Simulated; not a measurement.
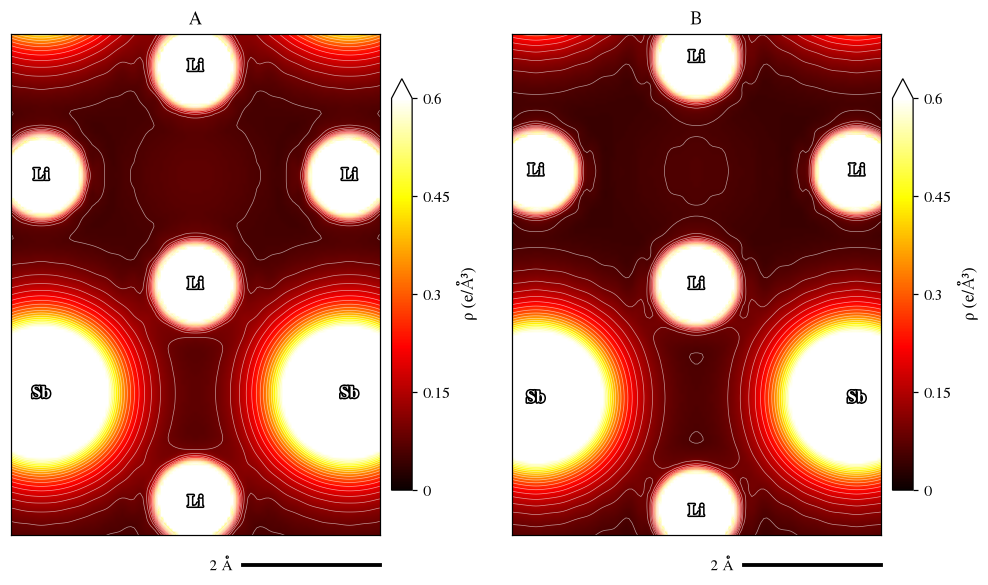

Li3Sb. The valence electron density of two cells that differ in size, on the (110) plane of each (indices in the axes of the calculation cell), at one length scale and on one colour scale; one has 16.2 and the other 18.3 Å³ an atom.

Level of theory: DFT, PBEsol, PAW with the program's default frozen-core files, scalar-relativistic; relaxation of cell and atoms.

The density is the valence pseudo-density of a PAW calculation; it isn't the true density close to the nuclei.

The larger cell:

```
CELL_PARAMETERS angstrom
3.31866 3.31866 0.00000
-3.31866 3.31866 0.00000
0.00000 3.31866 3.31866
ATOMIC_POSITIONS crystal
Li 0.25000 0.75000 0.50000
Li 0.75000 0.25000 0.50000
Li 0.50000 0.50000 0.00000
Sb 0.00000 0.00000 0.00000
```

The smaller cell: a = 4.506 Å, b = 4.506 Å, c = 4.506 Å, α = 60.00°, β = 60.00°, γ = 90.00°.

Which is the denser cell? Describe the effect of the change.

Panel A is the smaller cell, by 11 % in volume. From the larger cell to the smaller, Li–Sb goes from 2.87 to 2.76 Å, and the density at its midpoint from 0.2 to 0.24 e/Å³; the pressure goes from −2.0 to 2.0 GPa; the Kohn–Sham gap goes from 0.69 eV to 0.75 eV.

Of two timed runs behind this (PBEsol relaxation; inputs of 4 atoms), the shorter took 4 s of wall time and the longer 4.8 s, on one thread of Arm Neoverse V2. Launch command: `dft run input.yaml --threads 1 --pin off --max-ram 3072MiB --backend cpu --events-out ev --progress --plain --runs-dir out`. The hosts were shared, and the program was a development build.
